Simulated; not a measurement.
## Geometry relaxation of LiSi₂₇C₂₇ (charge +1) (part 1 of 3)

- system: LiSi₂₇C₂₇ (defect cell, 55 atoms in the cell, total charge +1)
- method: DFT PBE, scalar-relativistic, plane waves, PAW, no spin polarisation

The structure derives from a Materials Project entry. It belongs to a series of runs on one base structure; here: Li interstitial, charge +1, atoms relaxed at the host's cell.

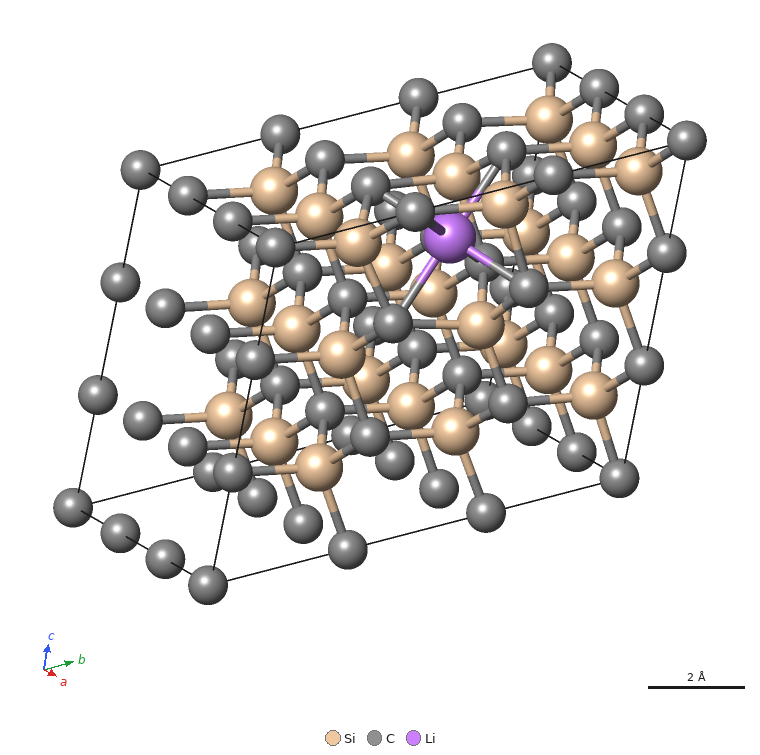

Figure 1. The structure as given in the input (ball-and-stick view of the cell of the calculation, seen slightly off an axis).

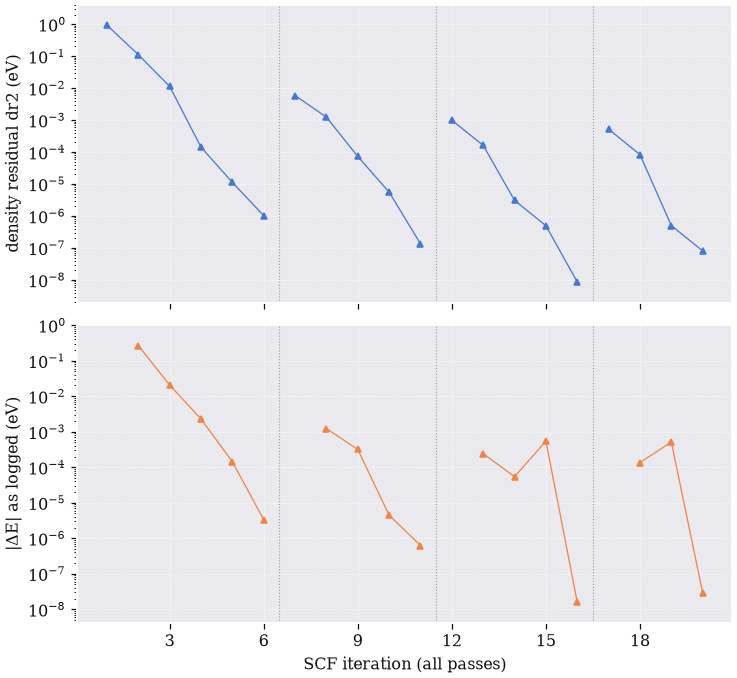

Figure 2. Convergence of the self-consistent field: density residual dr2 and size of the energy change against the SCF iteration. The dotted lines part the SCF passes of the relaxation: geometry steps, rejected trials and re-solves on a re-selected basis. The passes take 6, 5, 5 and 4 iterations.

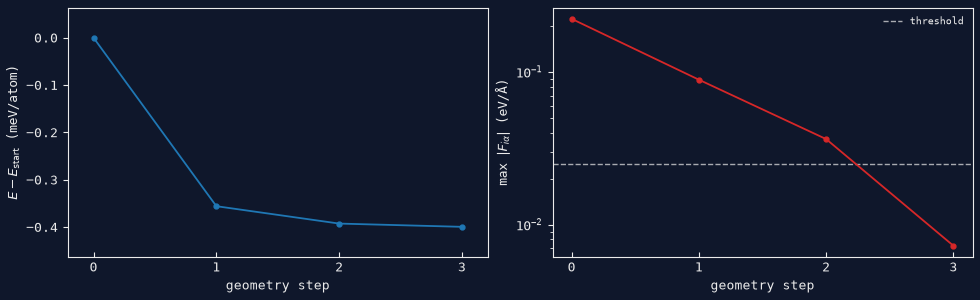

Figure 3. Progress of the relaxation, step by step (the first geometry is step 0 here and step 1 in the log). The largest moves, 0.009 Å, are those of 12 atoms (Si2, Si3, Si4, Si5 and others). By element the largest moves are Si 0.009 Å, C 0.004 Å. Li stays in place. The lattice vectors keep their values. Among the contacts that change: Si10–C37 1.905 → 1.912 Å. After 3 geometry steps the energy has fallen by 0.4 meV per atom. Largest force component: 0.22 eV/Å at the start, 0.0073 eV/Å at the end. (Atoms are counted from 1 in the order of the input.)

The input and output of the run follow.

### Input
```yaml
crystal:
  lattice:
    - [0.0, 6.569588911, -6.569588911]
    - [6.569588911, 6.569588911, 0.0]
    - [6.569588911, 0.0, -6.569588911]
  atoms:
    - { symbol: Si, position: [0.5833333333, 0.25, 0.5833333333] }
    - { symbol: Si, position: [0.5839378374, 0.5826018672, 0.5839378374] }
    - { symbol: Si, position: [0.5839378374, 0.9161891247, 0.5839378374] }
    - { symbol: Si, position: [0.249522458, 0.250604504, 0.5839378374] }
    - { symbol: Si, position: [0.249522458, 0.5826018672, 0.5839378374] }
    - { symbol: Si, position: [0.2503984798, 0.9170651465, 0.582137894] }
    - { symbol: Si, position: [0.9159352006, 0.250604504, 0.5839378374] }
    - { symbol: Si, position: [0.9226770519, 0.5893437186, 0.5653021776] }
    - { symbol: Si, position: [0.9159352006, 0.9161891247, 0.5839378374] }
    - { symbol: Si, position: [0.5839378374, 0.250604504, 0.249522458] }
    - { symbol: Si, position: [0.5839378374, 0.5826018672, 0.249522458] }
    - { symbol: Si, position: [0.582137894, 0.9170651465, 0.2503984798] }
    - { symbol: Si, position: [0.2503984798, 0.2488045606, 0.2503984798] }
    - { symbol: Si, position: [0.2512493561, 0.5820839772, 0.2512493561] }
    - { symbol: Si, position: [0.2503984798, 0.9170651465, 0.2503984798] }
    - { symbol: Si, position: [0.9159352006, 0.250604504, 0.249522458] }
    - { symbol: Si, position: [0.9154173106, 0.5820839772, 0.2512493561] }
    - { symbol: Si, position: [0.9154173106, 0.9179160228, 0.2512493561] }
    - { symbol: Si, position: [0.5839378374, 0.250604504, 0.9159352006] }
    - { symbol: Si, position: [0.5653021776, 0.5893437186, 0.9226770519] }
    - { symbol: Si, position: [0.5839378374, 0.9161891247, 0.9159352006] }
    - { symbol: Si, position: [0.249522458, 0.250604504, 0.9159352006] }
    - { symbol: Si, position: [0.2512493561, 0.5820839772, 0.9154173106] }
    - { symbol: Si, position: [0.2512493561, 0.9179160228, 0.9154173106] }
    - { symbol: Si, position: [0.9226770519, 0.2319688442, 0.9226770519] }
    - { symbol: Si, position: [0.9226770519, 0.5893437186, 0.9226770519] }
    - { symbol: Si, position: [0.9154173106, 0.9179160228, 0.9154173106] }
    - { symbol: C, position: [0.6666477761, 0.3333144428, 0.3333900049] }
    - { symbol: C, position: [0.6665291636, 0.6668465174, 0.3333121595] }
    - { symbol: C, position: [0.6665291636, 0.9999788261, 0.3333121595] }
    - { symbol: C, position: [0.3333121595, 0.3331958303, 0.3333121595] }
    - { symbol: C, position: [0.3333121595, 0.6668465174, 0.3333121595] }
    - { symbol: C, position: [0.3333333333, 0.0, 0.3333333333] }
    - { symbol: C, position: [1.0001798508, 0.3331958303, 0.3333121595] }
    - { symbol: C, position: [1.0022793126, 0.6689459792, 0.3264953957] }
    - { symbol: C, position: [1.0001798508, -2.11739e-05, 0.3333121595] }
    - { symbol: C, position: [0.6682735142, 0.3349401809, -0.0016068476] }
    - { symbol: C, position: [0.6682735142, 0.6650598191, -0.0016068476] }
    - { symbol: C, position: [0.6665291636, -2.11739e-05, 0.0001798508] }
    - { symbol: C, position: [0.3333121595, 0.3331958303, 0.0001798508] }
    - { symbol: C, position: [0.3264953957, 0.6689459792, 0.0022793126] }
    - { symbol: C, position: [0.3333121595, -2.11739e-05, 0.0001798508] }
    - { symbol: C, position: [0.9983931524, 0.3349401809, -0.0016068476] }
    - { symbol: C, position: [1.0022793126, 0.6689459792, 0.0022793126] }
    - { symbol: C, position: [1.0022793126, -0.0068379377, 0.0022793126] }
    - { symbol: C, position: [0.6666477761, 0.3333144428, 0.6666477761] }
    - { symbol: C, position: [0.6682735142, 0.6650598191, 0.6682735142] }
    - { symbol: C, position: [0.6666477761, 5.66716e-05, 0.6666477761] }
    - { symbol: C, position: [0.3333900049, 0.3333144428, 0.6666477761] }
    - { symbol: C, position: [0.3333121595, 0.6668465174, 0.6665291636] }
    - { symbol: C, position: [0.3333121595, -2.11739e-05, 0.6665291636] }
    - { symbol: C, position: [0.9983931524, 0.3349401809, 0.6682735142] }
    - { symbol: C, position: [0.9983931524, 0.6650598191, 0.6682735142] }
    - { symbol: C, position: [1.0001798508, -2.11739e-05, 0.6665291636] }
    - { symbol: Li, position: [0.8333333333, 0.5, 0.8333333333] }
  host:
    lattice:
      - [0.0, 2.1898629703, 2.1898629703]
      - [2.1898629703, 0.0, 2.1898629703]
      - [2.1898629703, 2.1898629703, 0.0]
    atoms:
      - { symbol: Si, position: [0.25, 0.25, 0.25] }
      - { symbol: C, position: [0.0, 0.0, 0.0] }
total_charge: 1
basis:
  ecutwfc: 420
  xc_grid: 2
kpoints:
  mp_grid: { grid: [1, 1, 1], shift: [0.0, 0.0, 0.0] }
hamiltonian:
  xc: pbe
scf:
  occupations: { method: gaussian, width: 0.01 }
output:
  forces: true
  stress: false
  eigenvalues: true
  charged_corrections:
    defect_position: [0.83333333, 0.5, 0.83333333]
    epsilon: [[10.3878, 0.0, 0.0], [0.0, 10.3878, 0.0], [0.0, 0.0, 10.3878]]
relax:
  adjacent_minimum: "off"
  f_tol: 0.025
  max_steps: 45
```

Run as:
```bash
dft run input.yaml --threads 4 --pin off --max-ram 8192MiB --backend cpu --events-out ev --progress --plain --runs-dir out
```

### Log
```
Engine: dft, aarch64-unknown-linux-gnu
Pseudopotentials: kind: paw
Pseudopotential: Si, paw, valence charge 4, recommended cutoff 420 eV (normal), Si.paw
Pseudopotential: C, paw, valence charge 4, recommended cutoff 420 eV (normal), C.paw
Pseudopotential: Li, paw, valence charge 3, recommended cutoff 420 eV (normal), Li.paw
Functional definition: PBE
  parameter kappa = 0.804
  parameter beta = 0.06672455060314922
  exchange = pbe_x(kappa = kappa, mu = beta*pi^2/3)
  correlation = pbe_c(beta = beta)
Crystal: 55 atoms, lattice volume = 567.080 Å³
Basis set: ecut = 420 eV, 11017 PW (Γ), exchange–correlation on 128×128×128 points (8 copies of the dense FFT grid, shifted against one another)
Bands: 164, of which v1, the nominal top of the filled ones, is band 109 counted from 1 (108 counted from 0)
Symmetry: 24 space group operations
Space group: F-43m (ITA 216), of the structure as read, at distance tolerance 8.3e-5 Å
k-points: 1
Non-local potential: Si, projectors of the file, l = 0: 2, l = 1: 2, l = 2: 2
Non-local potential: C, projectors of the file, l = 0: 2, l = 1: 2, l = 2: 1
Non-local potential: Li, projectors of the file, l = 0: 3, l = 1: 2, l = 2: 1
PAW form: soft (Blöchl's): semilocal exchange-correlation on the pseudo side does not see the compensation charge
PAW one-centre angular grid: Si, 110 points (default); XC on 64 Gauss nodes
PAW one-centre angular grid: C, 110 points (default); XC on 64 Gauss nodes
PAW one-centre angular grid: Li, 110 points (default); XC on 64 Gauss nodes
Initial density: superposition of atomic densities (neutral atoms scaled as one to the charged cell's electrons: chi_scale 0, normalization atom), corrected by the library's trained network
Initial wavefunctions: pseudopotential atomic-orbital guess
Functional: x = pbe(κ = 0.804, μ = 0.2195149727645171), c = pbe(β = 0.06672455060314922)
SCF iter   1: F=—  HF=-24152.789488 eV  |F-HF|=—  |Δ(HF+E_count)|=         —  Δρ=1.14e-2  dr2=9.31e-1  ethr=1.77e-3  ⟨swp⟩=6.0  Hψ=735  notcnv=0  defer=3
preconditioner: auto → Resta (q_TF=auto, 2.326 Å⁻¹)  ε∞=5.0  [insulator: Δε(μ)=2.499 eV  Ē_g=11.450 eV  σ=0.010 eV  W_gap=1.00  n_scr=112 (ndim 8)  ℏωp=22.9 eV  f_vac=0.000  D(μ)=0.00/eV (n_scr^D=0)  ε∞_Penn≈5.0]
SCF iter   2: F=—  HF=-24152.522477 eV  |F-HF|=—  |Δ(HF+E_count)|=   2.67e-1  Δρ=3.90e-3  dr2=1.11e-1  ethr=4.27e-4  ⟨swp⟩=3.0  Hψ=317  notcnv=0  defer=42
SCF iter   3: F=—  HF=-24152.501928 eV  |F-HF|=—  |Δ(HF+E_count)|=   2.05e-2  Δρ=1.44e-3  dr2=1.13e-2  ethr=5.10e-5  ⟨swp⟩=3.0  Hψ=229  notcnv=0  defer=49
SCF iter   4: F=—  HF=-24152.504204 eV  |F-HF|=—  |Δ(HF+E_count)|=   2.28e-3  Δρ=1.76e-4  dr2=1.42e-4  ethr=5.20e-6  ⟨swp⟩=3.0  Hψ=230  notcnv=0  defer=49
SCF iter   5: F=—  HF=-24152.504346 eV  |F-HF|=—  |Δ(HF+E_count)|=   1.42e-4  Δρ=4.58e-5  dr2=1.12e-5  ethr=6.52e-8  ⟨swp⟩=2.0  Hψ=223  notcnv=0  defer=49
SCF iter   6: F=-24152.504349 eV  HF=-24152.504349 eV  |F-HF|=4.34e-7  |Δ(HF+E_count)|=   3.34e-6  Δρ=1.32e-5  dr2=1.02e-6  ethr=5.12e-9  ⟨swp⟩=13.0  Hψ=818  notcnv=0
SCF 1 converged in 6 iterations: F = -24152.504349 eV  dr2 = 1.02e-6
  greatest PAW one-centre occupation: 1.001 electrons in one spin orbital (limit 2), on the Li atom at site 54 (counted from 0), in its partial waves of l = 0
relax step   1: F+E_penalty+E_count = -24152.50434852 eV  Δ(F+E_penalty+E_count) = +0.000e0 eV  max|allowed force component| = 2.226e-1 eV/Å  Δτ_max = 0.0000 Å  (6 SCF iters, dr2 threshold 1.56e-5 eV, accepted)
Initial density: handed on by an earlier stage of this run
Initial wavefunctions: those handed on with the density
iter 1 solved again at ethr=2.76e-6 eV; its pass at ethr=3.10e-3 eV (dr2=6.01e-3 eV) is discarded
SCF iter   1: F=—  HF=-24152.524823 eV  |F-HF|=—  |Δ(HF+E_count)|=         —  Δρ=9.59e-4  dr2=5.85e-3  ethr=2.76e-6  ⟨swp⟩=2.0  Hψ=441  notcnv=0  defer=49
preconditioner: auto → Resta (q_TF=auto, 2.326 Å⁻¹)  ε∞=5.1  [insulator: Δε(μ)=2.377 eV  Ē_g=11.381 eV  σ=0.010 eV  W_gap=1.00  n_scr=112 (ndim 8)  ℏωp=22.9 eV  f_vac=0.000  D(μ)=0.00/eV (n_scr^D=0)  ε∞_Penn≈5.1]
SCF iter   2: F=—  HF=-24152.523607 eV  |F-HF|=—  |Δ(HF+E_count)|=   1.22e-3  Δρ=4.44e-4  dr2=1.23e-3  ethr=2.69e-6  ⟨swp⟩=2.0  Hψ=200  notcnv=0  defer=49
SCF iter   3: F=—  HF=-24152.523922 eV  |F-HF|=—  |Δ(HF+E_count)|=   3.15e-4  Δρ=1.16e-4  dr2=7.25e-5  ethr=5.62e-7  ⟨swp⟩=2.0  Hψ=196  notcnv=0  defer=49
SCF iter   4: F=—  HF=-24152.523918 eV  |F-HF|=—  |Δ(HF+E_count)|=   4.45e-6  Δρ=2.74e-5  dr2=5.55e-6  ethr=3.32e-8  ⟨swp⟩=2.0  Hψ=215  notcnv=0  defer=49
SCF iter   5: F=-24152.523918 eV  HF=-24152.523918 eV  |F-HF|=4.85e-8  |Δ(HF+E_count)|=   6.22e-7  Δρ=5.29e-6  dr2=1.34e-7  ethr=1.42e-9  ⟨swp⟩=11.0  Hψ=964  notcnv=0
SCF 2 converged in 5 iterations: F = -24152.523918 eV  dr2 = 1.34e-7
relax step   2: F+E_penalty+E_count = -24152.52391825 eV  Δ(F+E_penalty+E_count) = -1.957e-2 eV  max|allowed force component| = 8.889e-2 eV/Å  Δτ_max = 0.0080 Å  (5 SCF iters, dr2 threshold 3.10e-6 eV, accepted)
SCF iter   1: F=—  HF=-24152.525689 eV  |F-HF|=—  |Δ(HF+E_count)|=         —  Δρ=3.40e-4  dr2=9.86e-4  ethr=1.03e-6  ⟨swp⟩=3.0  Hψ=419  notcnv=0  defer=49
preconditioner: auto → Resta (q_TF=auto, 2.326 Å⁻¹)  ε∞=5.1  [insulator: Δε(μ)=2.384 eV  Ē_g=11.380 eV  σ=0.010 eV  W_gap=1.00  n_scr=112 (ndim 8)  ℏωp=22.9 eV  f_vac=0.000  D(μ)=0.00/eV (n_scr^D=0)  ε∞_Penn≈5.1]
SCF iter   2: F=—  HF=-24152.525450 eV  |F-HF|=—  |Δ(HF+E_count)|=   2.39e-4  Δρ=1.43e-4  dr2=1.61e-4  ethr=4.52e-7  ⟨swp⟩=2.0  Hψ=258  notcnv=0  defer=49
SCF iter   3: F=—  HF=-24152.525396 eV  |F-HF|=—  |Δ(HF+E_count)|=   5.41e-5  Δρ=2.51e-5  dr2=3.07e-6  ethr=7.39e-8  ⟨swp⟩=2.0  Hψ=196  notcnv=0  defer=49
SCF iter   4: F=—  HF=-24152.525938 eV  |F-HF|=—  |Δ(HF+E_count)|=   5.42e-4  Δρ=8.09e-6  dr2=4.95e-7  ethr=1.41e-9  ⟨swp⟩=2.0  Hψ=222  notcnv=0  defer=49
SCF iter   5: F=-24152.525938 eV  HF=-24152.525938 eV  |F-HF|=3.30e-9  |Δ(HF+E_count)|=   1.56e-8  Δρ=1.32e-6  dr2=8.60e-9  ethr=4.59e-11  ⟨swp⟩=9.0  Hψ=777  notcnv=0
SCF 3 converged in 5 iterations: F = -24152.525938 eV  dr2 = 8.60e-9
relax step   3: F+E_penalty+E_count = -24152.52593796 eV  Δ(F+E_penalty+E_count) = -2.020e-3 eV  max|allowed force component| = 3.630e-2 eV/Å  Δτ_max = 0.0019 Å  (5 SCF iters, accepted)
```

The PBE relaxation behind this (55 atoms in its input) took 8.5 s on 4 threads of Arm Neoverse V2, with a peak memory of 0.65 GiB. The machine was shared, and the program was a development build.
